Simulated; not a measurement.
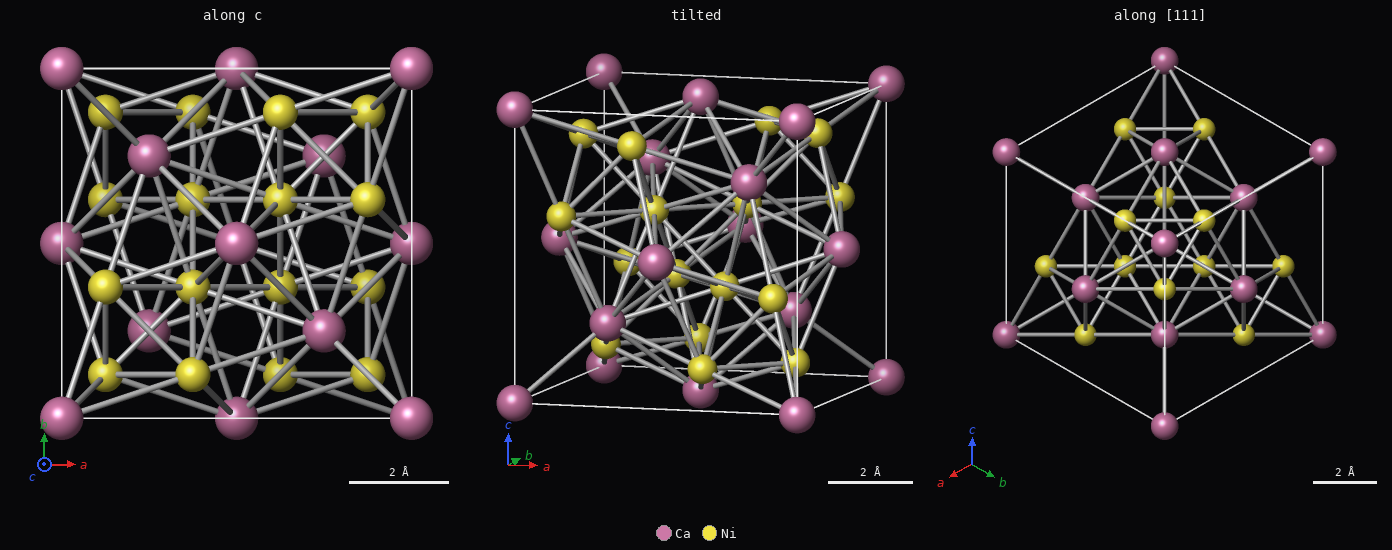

Figure: ball-and-stick view along the c axis, slightly off an axis and along [111]. Atoms at the boundary of the conventional unit cell (the box) are drawn once for each face, edge or corner they touch.

**Count the atoms and give the formula.**

CaNi2. The cell holds 8 Ca, 16 Ni, counting shared atoms by their share.

**Identify the Bravais lattice.**

Face-centred cubic.

**Determine the space group.**

Fd-3m (No. 227), with Ca on 8a and Ni on 16d.

**Name the structure type.**

Cubic Laves phase (C15, MgCu₂ type).

**What does the coordination shell of Ni look like?**

Each Ni has six Ca and six Ni (about 3.0 Å to Ca, 2.5 Å to Ni).

The initial geometry was a structure listed in the Materials Project. Earlier steps of the study may have refined or changed the cell and positions. A calculation with the program used it as input.

A run of the PBE single point behind this (6 atoms in its input) took 61 s of wall time on one thread of Arm Neoverse V2, with a peak memory of 0.61 GiB. The host was shared with other jobs. The program was a development build.
